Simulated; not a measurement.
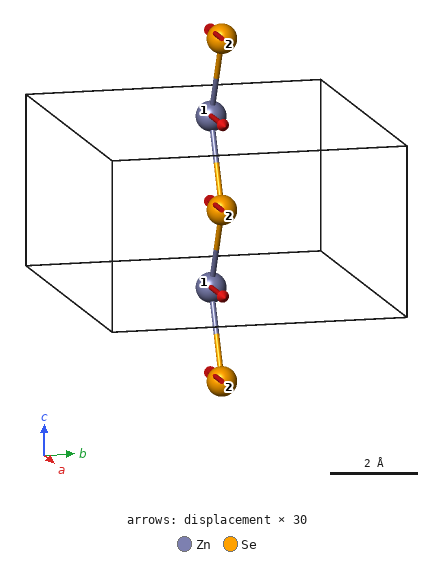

A relaxation of a wire of composition ZnSe. The starting structure is drawn; red arrows show the displacements (the part carried along by the change of the cell is left out), magnified 30 times.

Style: ball-and-stick. Shown: the cell of the calculation, with the vacuum cut short, slightly off an axis.

Case: zigzag chain of atoms.

These are results of an electronic-structure code, DFT PBE, scalar-relativistic, plane waves, PAW, not measurements.

Input
```yaml
crystal:
  lattice:
    - [10.0, 0.0, 0.0]
    - [0.0, 9.3, 0.0]
    - [0.0, 0.0, 4.0207746269]
  atoms:
    - { symbol: Zn, position: [0.4497403172, 0.5, 0.0], spin: 0.5 }
    - { symbol: Se, position: [0.5502596828, 0.5, 0.5], spin: 0.5 }
basis:
  ecutwfc: 420
kpoints:
  mp_grid: { grid: [1, 1, 16] }
hamiltonian:
  xc: pbe
scf:
  occupations: { method: gaussian, width: 0.05 }
output:
  forces: true
  stress: true
  eigenvalues: true
  populations: true
  write_density: true
  write_potential: true
  elf: true
  volumetric_format: npy
magnetization:
  spin_polarized: true
relax:
  adjacent_minimum: "off"
  f_tol: 0.01
  max_steps: 45
  cell: { fix: [a, b, alpha, beta, gamma], stress_tol: 0.03 }
```

Command:
```bash
dft run input.yaml --threads 2 --pin off --max-ram 5120MiB --backend cpu --events-out ev --progress --plain --runs-dir out
```

Q: What happened in the run?

A: The largest moves relative to the structure's centre, 0.045 Å, are those of Zn1 and Se2. By element the largest moves are Zn 0.045 Å, Se 0.045 Å. Along the periodic axis the drawn cell goes c 4.021 → 4.158 Å (+3.4 %). Near-neighbour distances that change, for instance: Zn1–Se2 2.248 → 2.272 Å. Bond angles that change, for instance: Se2–Zn1–Se2 126.9° → 132.5°, Zn1–Se2–Zn1 126.9° → 132.5°. The energy falls by 30.0 meV per cell of the calculation in 2 accepted moves (3 points after the start). Largest force component: 0.011 eV/Å at the start, 0.0013 eV/Å at the end. At 1 point the geometry stayed and the basis and grid were re-selected for the new cell (energy shift of 0.4 meV per cell of the calculation at most each time). The program noted that the starting moments weren't kept. The run took 47 s on 2 threads of Arm Neoverse V1 (shared host), peak memory 0.61 GiB.
